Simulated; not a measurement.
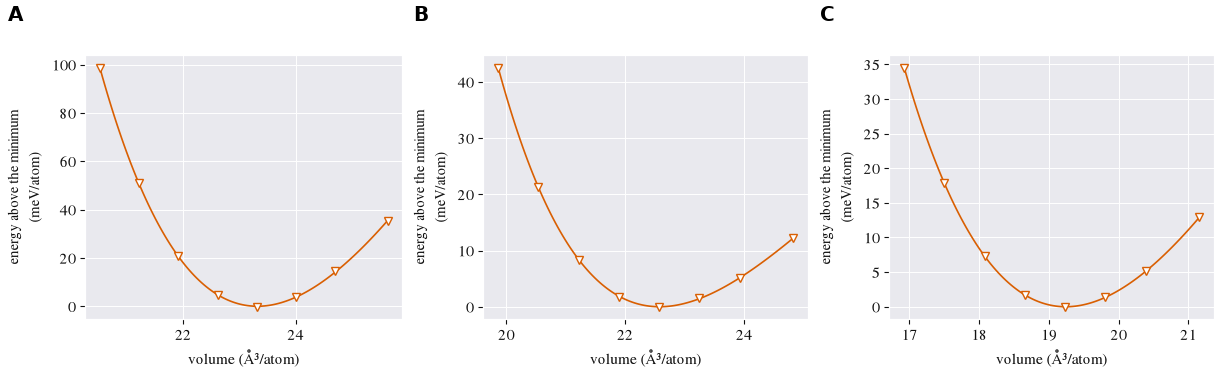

Each panel shows the energy above the minimum against volume for one of these solids: HgF, I4/mmm (No. 139); SnS₂, P-3m1 (No. 164); Te₂Rh, P-3m1 (No. 164).

Calculation: third-order Birch-Murnaghan fit to density functional energies at scaled volumes of the given relaxed cell, shape and atoms relaxed at each volume (as far as symmetry leaves them free); energies count from the fitted minimum; plane waves with PAW datasets, Γ-centred k mesh. Level: PBE with D3(BJ), no spin polarisation.

### Match the panels to the solids.

A is Te₂Rh (energy above the minimum from −0.2 meV/atom to 98.8 meV/atom, V0 23.32 Å³/atom, B0 65.1 GPa); B is SnS₂ (energy above the minimum from 0.0 meV/atom to 42.5 meV/atom, V0 22.58 Å³/atom, B0 25.9 GPa); C is HgF (energy above the minimum from 0.0 meV/atom to 34.5 meV/atom, V0 19.24 Å³/atom, B0 28.1 GPa).

For SnS₂, limits of the calculation: odd k mesh can miss points on the zone edge; pressure derivative unusual.

Timing: 24 of the runs behind this (inputs of 3 to 4 atoms) needed 13 s to 1.8 min of wall time each (median 56 s), on one thread of Arm Neoverse V1 or Arm Neoverse V2. The hosts were shared, so the times are rough. The program was a development build.
